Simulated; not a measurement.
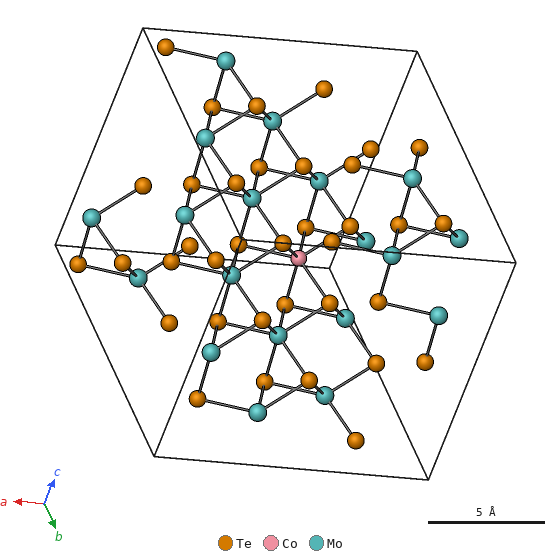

We look at a ball-and-stick model of the crystal from a general direction. The lines enclose the supercell; boundary atoms appear with their images. The host is Te2Mo, in a cell of 48 sites, and the cell is neutral.

Q: Where does the cell differ from the host, and how?

A: Cobalt on a molybdenum site (a substitutional impurity). It is bonded to six Te in a trigonal prismatic arrangement at about 2.7 Å.

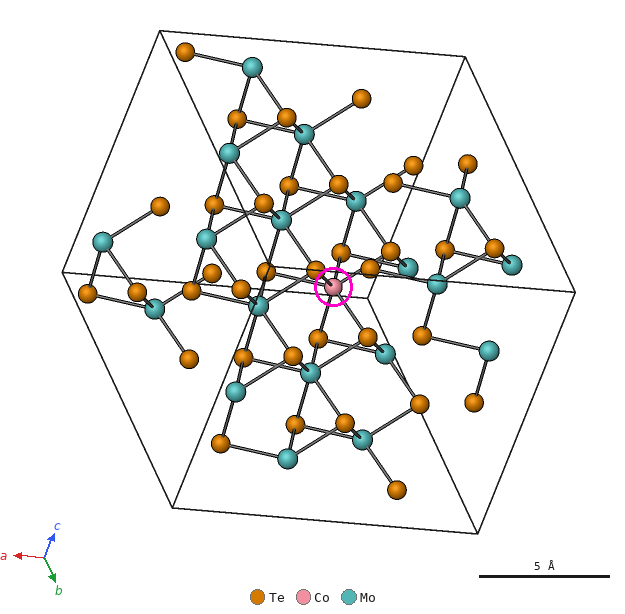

The same cell with a ring at the defect's site.

The model was built from a structure listed in the Materials Project, repeated into a supercell with a point defect put in. Earlier steps of the study, as a rule a relaxation of our own, may have changed the cell and positions, so they can lie some per cent off the listed ones. It was set up as input for a calculation with the program.

Timing: the PBE+D3(BJ) relaxation behind this (48 atoms in its input) was stopped at its time limit after 25 min of wall time on 4 threads of virtual AMD Turin (Zen 5), with a peak memory of 7.1 GiB. The machine was shared with other jobs. The program was a development build.
